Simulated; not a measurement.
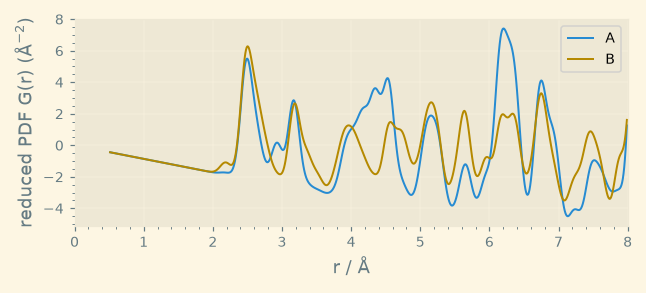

Two calculated pair distribution functions of the same structure of P₂W, one with X-ray weights (atomic numbers) and one with neutron weights (tabulated coherent scattering lengths, natural isotope mix where the element has one), both with peak width σ = 0.08 Å. It is based on the input geometry of an electronic-structure calculation (not necessarily at equilibrium).

```
CELL_PARAMETERS angstrom
8.50000 0.00000 0.00000
0.00000 3.16800 0.00000
-3.66134 0.00000 6.50659
ATOMIC_POSITIONS crystal
P 0.63800 0.50000 0.02410
P 0.36200 0.50000 0.97590
P 0.09880 0.50000 0.39680
P 0.90120 0.50000 0.60320
W 0.84180 0.00000 0.29350
W 0.15820 0.00000 0.70650
P 0.13800 0.00000 0.02410
P 0.86200 0.00000 0.97590
P 0.59880 0.00000 0.39680
P 0.40120 0.00000 0.60320
W 0.34180 0.50000 0.29350
W 0.65820 0.50000 0.70650
```

Tell the X-ray curve from the neutron curve.

Answer. Curve B is the neutron PDF and A the X-ray PDF. The weight that changes most is that of W–W (first at 2.93 Å): 0.51 for X-rays, 0.10 for neutrons.

Give the weight with which each partial g(r) enters the total (Faber–Ziman weights, summing to 1).

Answer.
```csv
pair,X-ray,neutron
P–P,0.08,0.46
P–W,0.41,0.44
W–W,0.51,0.10
```

Scattering lengths used: P 5.13 fm, W 4.86 fm.

Cost: the run behind this (6 atoms in its input) took 7 s (wall time) on 2 threads (processor not recorded). The program was a development build.
